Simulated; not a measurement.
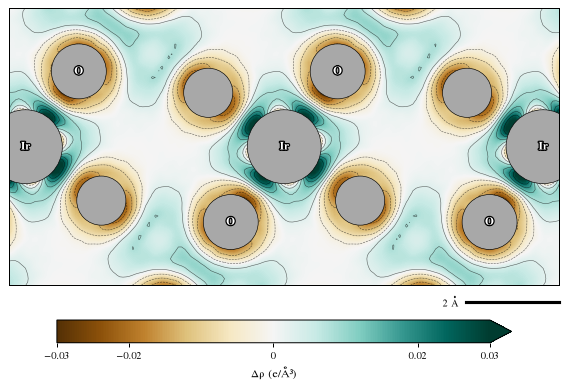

IrO2. Difference of the valence pseudo-densities of two functionals at the same geometry, on the (111) plane of the calculation cell: one of PBE and r2SCAN less the other.

Space group P4₂/mnm; started from the IrO2 prototype; the program warned that a starting moment wasn't kept; spin-polarised, but the moments vanished.

Both computed with an electronic-structure code (plane waves, PAW), on the same k-point mesh. Grey discs cover the atomic cores.

```yaml
crystal:
  lattice:
    - [4.52967, 0.00000, 0.00000]
    - [0.00000, 4.52967, 0.00000]
    - [0.00000, 0.00000, 3.17877]
  atoms:
    - { symbol: Ir, position: [0.00000, 0.00000, 0.00000] }
    - { symbol: Ir, position: [0.50000, 0.50000, 0.50000] }
    - { symbol: O, position: [0.30827, 0.30827, 0.00000] }
    - { symbol: O, position: [0.19173, 0.80827, 0.50000] }
    - { symbol: O, position: [0.69173, 0.69173, 0.00000] }
    - { symbol: O, position: [0.80827, 0.19173, 0.50000] }
```

Which was subtracted from which, and what does the map show?

It is PBE less r2SCAN. Against r2SCAN, PBE gives more density around Ir (+0.008 e/Å³ on average at 1.0 Å from the nucleus), less density around O (−0.012 e/Å³ on average at 0.7 Å from the nucleus) and a change of +0.016 e/Å³ at the midpoint of Ir–O.

Timing: of two timed runs behind this (inputs of 6 atoms), the shorter took 26 s of wall time and the longer 31 s, on 4 threads of Arm Neoverse V2. Of these: r2SCAN single point, 31 s. Launch command: `dft run input.yaml --threads 4 --pin off --max-ram 7168MiB --backend cpu --events-out ev --progress --plain --runs-dir out`. The hosts were shared with other jobs. The program was a development build.
